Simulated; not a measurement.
C12N: single-point calculation (part 1 of 2)

The run: single-point calculation of C12N (slab, 26 atoms in the cell). Method and program: DFT PBE+D3(BJ), scalar-relativistic, plane waves, PAW, PAW set soft_1, no spin polarisation.

The structure derives from an entry of the Crystallography Open Database. Figures and captions count atoms from 1; the log counts them from 0 in places.

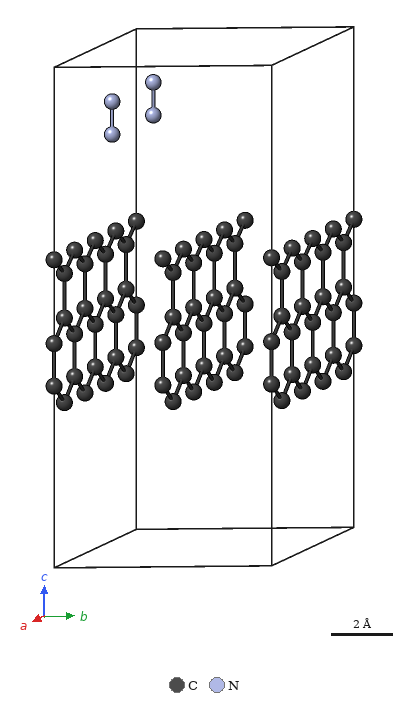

Figure 1. The structure (ball-and-stick view of the 2 × 1 repeat of the cell, with the vacuum cut short, seen slightly off an axis). An atom can appear more than once, as a periodic image.

Results in brief

```csv
quantity,value
outcome,converged
electrons treated,106
free energy,−6767.4311 eV
"work function, top face",6.40 eV
"work function, bottom face",6.94 eV
Fermi energy,−2.812 eV
gap on the k-point mesh,none (metallic)
work function (upper face),6.40 eV
largest force (length of the vector),3.436 eV/Å
hardware,"2 threads of Arm Neoverse V1, 24 GiB of memory available, shared host"
wall time,78 s (CPU time 2.6 min)
peak memory,1.4 GiB
```

Warnings of the run: the exchange-correlation potential is rough where the density is thin.

Input
```yaml
crystal:
  lattice:
    - [4.9311586502, 0.0, 0.0]
    - [-2.4655793251, 6.7895556517, 0.0]
    - [0.0, 0.0, 23.7359273492]
  atoms:
    - { symbol: C, position: [0.25, 0.0, 0.1685209068] }
    - { symbol: C, position: [0.25, 0.5, 0.1685209068] }
    - { symbol: C, position: [0.75, 0.0, 0.1685209068] }
    - { symbol: C, position: [0.75, 0.5, 0.1685209068] }
    - { symbol: C, position: [0.0, 0.0, 0.1984798698] }
    - { symbol: C, position: [0.0, 0.5, 0.1984798698] }
    - { symbol: C, position: [0.5, 0.0, 0.1984798698] }
    - { symbol: C, position: [0.5, 0.5, 0.1984798698] }
    - { symbol: C, position: [0.0, 0.0, 0.2584325666] }
    - { symbol: C, position: [0.0, 0.5, 0.2584325666] }
    - { symbol: C, position: [0.5, 0.0, 0.2584325666] }
    - { symbol: C, position: [0.5, 0.5, 0.2584325666] }
    - { symbol: C, position: [0.25, 0.0, 0.2876706604] }
    - { symbol: C, position: [0.25, 0.5, 0.2876706604] }
    - { symbol: C, position: [0.75, 0.0, 0.2876706604] }
    - { symbol: C, position: [0.75, 0.5, 0.2876706604] }
    - { symbol: C, position: [0.25, 0.0, 0.3504208151] }
    - { symbol: C, position: [0.25, 0.5, 0.3504208151] }
    - { symbol: C, position: [0.75, 0.0, 0.3504208151] }
    - { symbol: C, position: [0.75, 0.5, 0.3504208151] }
    - { symbol: C, position: [0.0, 0.0, 0.3764726449] }
    - { symbol: C, position: [0.0, 0.5, 0.3764726449] }
    - { symbol: C, position: [0.5, 0.0, 0.3764726449] }
    - { symbol: C, position: [0.5, 0.5, 0.3764726449] }
    - { symbol: "N", position: [0.25, 0.125, 0.5323544837] }
    - { symbol: "N", position: [0.25, 0.125, 0.5786977331] }
basis:
  ecutwfc: 420
kpoints:
  mp_grid: { grid: [6, 4, 1] }
hamiltonian:
  xc: pbe
  pseudopotentials: { kind: paw, paw: { folder: soft_1 } }
  dispersion: d3bj
scf:
  occupations: { method: gaussian, width: 0.05 }
output:
  forces: true
  eigenvalues: true
  write_density: true
  write_potential: true
  elf: true
  volumetric_format: npy
efield:
  axis: 3
  dipole_correction: true
  ramp_width: 0.04
```

Run as:
```bash
dft run input.yaml --threads 2 --pin off --max-ram 6144MiB --backend cpu --events-out ev --progress --plain --runs-dir out
```

Log
```
Engine: dft, aarch64-unknown-linux-gnu
Pseudopotentials: kind: paw
Pseudopotential: C, paw, valence charge 4, recommended cutoff 420 eV (normal), [file]
Pseudopotential: N, paw, valence charge 5, recommended cutoff 420 eV (normal), [file]
Functional definition: PBE
  parameter kappa = 0.804
  parameter beta = 0.06672455060314922
  exchange = pbe_x(kappa = kappa, mu = beta*pi^2/3)
  correlation = pbe_c(beta = beta)
Crystal: 26 atoms, lattice volume = 794.688 Å³
Basis set: ecut = 420 eV, 15529 PW (Γ), exchange–correlation on 72×100×320 points (8 copies of the dense FFT grid, shifted against one another)
Bands: 79, of which v1, the nominal top of the filled ones, is band 53 counted from 1 (52 counted from 0)
Symmetry: 1 space group operations
Space group: P1 (ITA 1), of the structure as read, at distance tolerance 9.3e-5 Å
k-points: 14 of 24 (time reversal used)
Non-local potential: C, projectors of the file, l = 0: 2, l = 1: 2, l = 2: 1
Non-local potential: N, projectors of the file, l = 0: 2, l = 1: 2, l = 2: 1
PAW form: soft (Blöchl's): semilocal exchange-correlation on the pseudo side does not see the compensation charge
PAW one-centre angular grid: C, 110 points (default); XC on 64 Gauss nodes
PAW one-centre angular grid: N, 110 points (default); XC on 64 Gauss nodes
Initial wavefunctions: pseudopotential atomic-orbital guess
Functional: x = pbe(κ = 0.804, μ = 0.2195149727645171), c = pbe(β = 0.06672455060314922)
SCF iter   1: F=—  HF=-6779.822541 eV  |F-HF|=—  |Δ(HF+E_count)|=         —  Δρ=6.77e-2  dr2=3.63e1  ethr=3.10e-3  p=-0.000 e·Å  D=-9.66e-8 V/Å  ΔV_dip=0.00 eV  dr2_dipole=2.13e0  V_vac-E_F(+/−)=8.68/8.68 eV  ⟨swp⟩=6.0  Hψ=4838  notcnv=0  defer=134
efield: sawtooth ramp at fractional position 0.8536 (placed from the atoms, in the widest stretch of the axis that holds none; the zero of the levels goes with the place), width 0.0400; the density the first Hamiltonian is built on has a dipole p = -0.000 e·Å; the dipole correction subtracts the counter field D = -9.66e-8 V/Å, which shifts the + side's vacuum level by +0.00 eV against the − side's; the planar-averaged density in the ramp window peaks in size at 2.1e-7 e/Å³
preconditioner: auto → LDOS  [metal: Δε(μ)=0.003 eV  Ē_g=13.782 eV  σ=0.050 eV  W_gap=0.03  n_scr=106 (ndim 8)  ℏωp=13.4 eV  f_vac=0.596  D(μ)=23.06/eV (n_scr^D=156)  β→1.0]
SCF iter   2: F=—  HF=-6767.888838 eV  |F-HF|=—  |Δ(HF+E_count)|=    1.19e1  Δρ=1.95e-2  dr2=4.12e0  ethr=3.10e-3  p=0.103 e·Å  D=2.35e-2 V/Å  ΔV_dip=-0.56 eV  dr2_dipole=1.78e-2  V_vac-E_F(+/−)=7.48/8.04 eV  ⟨swp⟩=3.0  Hψ=2484  notcnv=0  defer=262
SCF iter   3: F=—  HF=-6767.693559 eV  |F-HF|=—  |Δ(HF+E_count)|=   1.95e-1  Δρ=7.59e-3  dr2=1.08e0  ethr=3.10e-3  p=-0.035 e·Å  D=-7.99e-3 V/Å  ΔV_dip=0.19 eV  dr2_dipole=1.77e-2  V_vac-E_F(+/−)=7.93/7.74 eV  ⟨swp⟩=2.4  Hψ=2126  notcnv=0  defer=266
SCF iter   4: F=—  HF=-6767.537350 eV  |F-HF|=—  |Δ(HF+E_count)|=   1.56e-1  Δρ=5.34e-3  dr2=5.53e-1  ethr=1.02e-3  p=0.068 e·Å  D=1.54e-2 V/Å  ΔV_dip=-0.37 eV  dr2_dipole=8.85e-3  V_vac-E_F(+/−)=7.06/7.43 eV  ⟨swp⟩=2.0  Hψ=2097  notcnv=0  defer=266
SCF iter   5: F=—  HF=-6767.553072 eV  |F-HF|=—  |Δ(HF+E_count)|=   1.57e-2  Δρ=7.64e-3  dr2=6.48e-1  ethr=5.22e-4  p=0.146 e·Å  D=3.32e-2 V/Å  ΔV_dip=-0.79 eV  dr2_dipole=1.87e-2  V_vac-E_F(+/−)=6.42/7.20 eV  ⟨swp⟩=3.0  Hψ=1669  notcnv=0  defer=266
SCF iter   6: F=—  HF=-6767.441453 eV  |F-HF|=—  |Δ(HF+E_count)|=   1.12e-1  Δρ=2.29e-3  dr2=1.11e-1  ethr=5.22e-4  p=0.081 e·Å  D=1.84e-2 V/Å  ΔV_dip=-0.44 eV  dr2_dipole=3.12e-3  V_vac-E_F(+/−)=6.67/7.11 eV  ⟨swp⟩=2.3  Hψ=1909  notcnv=0  defer=262
SCF iter   7: F=—  HF=-6767.430738 eV  |F-HF|=—  |Δ(HF+E_count)|=   1.07e-2  Δρ=8.20e-4  dr2=1.08e-2  ethr=1.04e-4  p=0.099 e·Å  D=2.26e-2 V/Å  ΔV_dip=-0.54 eV  dr2_dipole=8.37e-4  V_vac-E_F(+/−)=6.43/6.96 eV  ⟨swp⟩=2.0  Hψ=1119  notcnv=0  defer=262
SCF iter   8: F=—  HF=-6767.430879 eV  |F-HF|=—  |Δ(HF+E_count)|=   1.41e-4  Δρ=3.76e-4  dr2=2.91e-3  ethr=1.02e-5  p=0.100 e·Å  D=2.27e-2 V/Å  ΔV_dip=-0.54 eV  dr2_dipole=2.64e-4  V_vac-E_F(+/−)=6.40/6.94 eV  ⟨swp⟩=1.0  Hψ=1274  notcnv=0  defer=262
SCF iter   9: F=—  HF=-6767.430714 eV  |F-HF|=—  |Δ(HF+E_count)|=   1.65e-4  Δρ=1.76e-4  dr2=4.84e-4  ethr=2.74e-6  p=0.100 e·Å  D=2.28e-2 V/Å  ΔV_dip=-0.54 eV  dr2_dipole=4.28e-5  V_vac-E_F(+/−)=6.39/6.93 eV  ⟨swp⟩=1.1  Hψ=848  notcnv=0  defer=262
SCF iter  10: F=—  HF=-6767.430708 eV  |F-HF|=—  |Δ(HF+E_count)|=   6.38e-6  Δρ=4.73e-5  dr2=2.05e-5  ethr=4.57e-7  p=0.100 e·Å  D=2.27e-2 V/Å  ΔV_dip=-0.54 eV  dr2_dipole=1.13e-6  V_vac-E_F(+/−)=6.40/6.93 eV  ⟨swp⟩=2.0  Hψ=1031  notcnv=0  defer=262
SCF iter  11: F=—  HF=-6767.431074 eV  |F-HF|=—  |Δ(HF+E_count)|=   3.66e-4  Δρ=1.77e-5  dr2=5.58e-6  ethr=1.94e-8  p=0.100 e·Å  D=2.27e-2 V/Å  ΔV_dip=-0.54 eV  dr2_dipole=1.04e-6  V_vac-E_F(+/−)=6.40/6.94 eV  ⟨swp⟩=2.0  Hψ=1531  notcnv=0  defer=262
SCF iter  12: F=—  HF=-6767.431076 eV  |F-HF|=—  |Δ(HF+E_count)|=   1.51e-6  Δρ=7.14e-6  dr2=5.41e-7  ethr=5.27e-9  p=0.100 e·Å  D=2.27e-2 V/Å  ΔV_dip=-0.54 eV  dr2_dipole=2.40e-8  V_vac-E_F(+/−)=6.40/6.94 eV  ⟨swp⟩=2.4  Hψ=1279  notcnv=0  defer=262
SCF iter  13: F=—  HF=-6767.431076 eV  |F-HF|=—  |Δ(HF+E_count)|=   3.42e-7  Δρ=3.68e-6  dr2=1.20e-7  ethr=5.10e-10  p=0.100 e·Å  D=2.27e-2 V/Å  ΔV_dip=-0.54 eV  dr2_dipole=3.30e-9  V_vac-E_F(+/−)=6.40/6.94 eV  ⟨swp⟩=2.9  Hψ=1619  notcnv=0  defer=262
SCF iter  14: F=-6767.431076 eV  HF=-6767.431076 eV  |F-HF|=2.57e-8  |Δ(HF+E_count)|=   1.92e-7  Δρ=2.27e-6  dr2=5.55e-8  ethr=9.43e-11  p=0.100 e·Å  D=2.27e-2 V/Å  ΔV_dip=-0.54 eV  dr2_dipole=1.12e-11  V_vac-E_F(+/−)=6.40/6.94 eV  ⟨swp⟩=35.7  Hψ=12566  notcnv=0
SCF 1 converged in 14 iterations: F = -6767.431076 eV  dr2 = 5.55e-8
  greatest PAW one-centre occupation: 0.859 electrons in one spin orbital (limit 2), on the N atom at site 25 (counted from 0), in its partial waves of l = 0
```

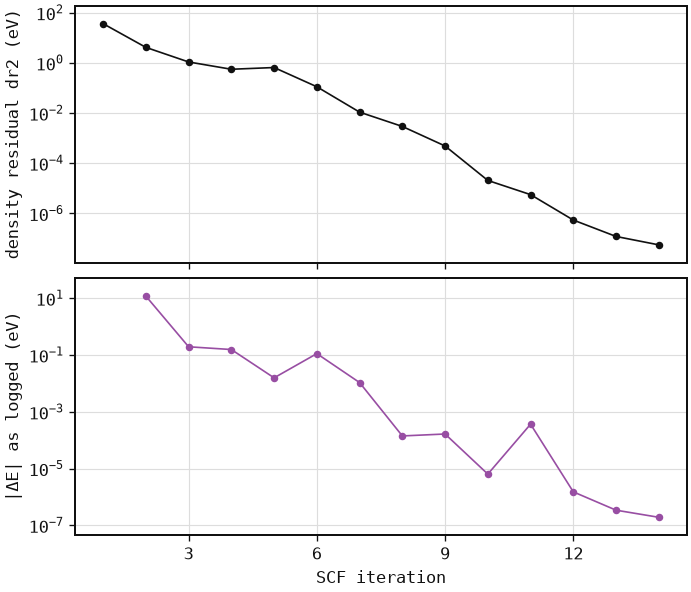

Figure 2. Convergence of the self-consistent field: density residual dr2 and size of the energy change against the SCF iteration. The residual falls almost steadily, with no more than small rises.

```
WARN: The output density's exchange-correlation potential varies sharply where the density is thin. Do not read a vacuum level from v_tot or v_xc, or from such a field of the output density. On a cell that repeats whose density bears no net charge and no dipole along the vacuum's axis use v_es (v_loc + v_h of the components); under efield.dipole_correction with no amplitude use v_es + v_field, which holds any external_charges[].barrier, or the levels of the report's work_function block, which leave it out; under a non-zero efield.amplitude the vacuum is tilted and has no level; on a cell that repeats and bears such a dipole with no correction it is tilted too, and efield.dipole_correction with no amplitude gives each side of its ramp a level where efield: is served; in a cell that repeats whose density bears a net charge (total_charge, or a fill off its count) it is curved and has none; of a slab under crystal.periodic whose density bears no net charge use v_es, which has a level on each side, short of where the two are joined; of another it falls or rises all the way out and has none; of a slab beside external_charges read slab_vacuum_level instead, which it has where they leave it neutral. The grid or the basis barely resolves most such structure, and the values can differ between equally converged runs; as a rule a tighter scf.convergence.dr2_threshold does not remove it. Where the density itself ripples (under the LDA too) a higher basis.ecutwfc lessens it. The files hold the spikes' plane waves up to the density's cutoff. Files: v_tot_of_output_density and the like, and their columns of v_z.tsv (output.write_potential); v_xc_of_output_density and the like, and their columns of v_comp_z.tsv (output.write_potential_components). Measured: with its Gaussian average of σ = 0.25 Å subtracted twice, the exchange-correlation potential is over 0.1 eV at 2223 of the grid points where the equally averaged density (valence and model cores) is under 1e-3 e/Å³, and 1.50 eV at the most among them, at an averaged density of 9.5e-4 e/Å³. The input density's (outcome.potential() and, of a run that writes arrays, v_tot and v_xc) is over 0.1 eV, so measured, at 2231 points of its own thin density, 1.50 eV at the most. See output.write_potential in the manual, Limitations
SCF converged after 14 iterations
Free energy (F): -6767.431076 eV
Harris-Foulkes:  -6767.431076 eV  (|F-HF|=2.57e-8)
Internal energy: -6767.402769 eV  (E = F + TS)
E sigma→0 (E₀):  -6767.416923 eV
Entropy (-TS):   -0.028307 eV (-1.089 meV/atom)
Fermi energy:    -2.812295 eV
Dipole field:    D = 0.022699 V/Å  (p = 0.099687 e·Å, saw-weighted, corrected)
Work function:   Φ+ = 6.4004 eV   Φ− = 6.9392 eV
Levels:          The Fermi level and band energies are counted from a zero that moves with the ramp; work functions are not
--- Per-component energies (eV) ---
  E_band       = -1156.885673
  E_kinetic    = 2321.086552
  E_local      = -54785.989737  (includes V_loc(G=0)·N_el)
  E_nonlocal   = 648.549394
  E_hartree    = 26192.863162
  E_xc         = -1222.456871
  E_vxc        = -1506.275926  (∫ρ·V_xc dr)
  E_paw        = -2654.437925  (= ΣΔE_a)
  E_vpaw       = -224.207532  (= ΣTr[D̂ρ^β])
  E_aug_tail   = 0.002011  (compensation charges beyond the density's cutoff)
  E_efield     = 0.001131  (sawtooth field / dipole correction)
  E_vefield    = 4.208689  (∫n·V_field dr)
  E_ewald      = 22735.846602
  E_disp       = -2.867089  (pairwise vdW)
  E_smearing   = -0.028307  (= −TS)
  E_closure    = 0.000000  (closes the sum)
  Σ components = -6767.431076   (vs F -6767.431076, Δ=0.00e0)
```
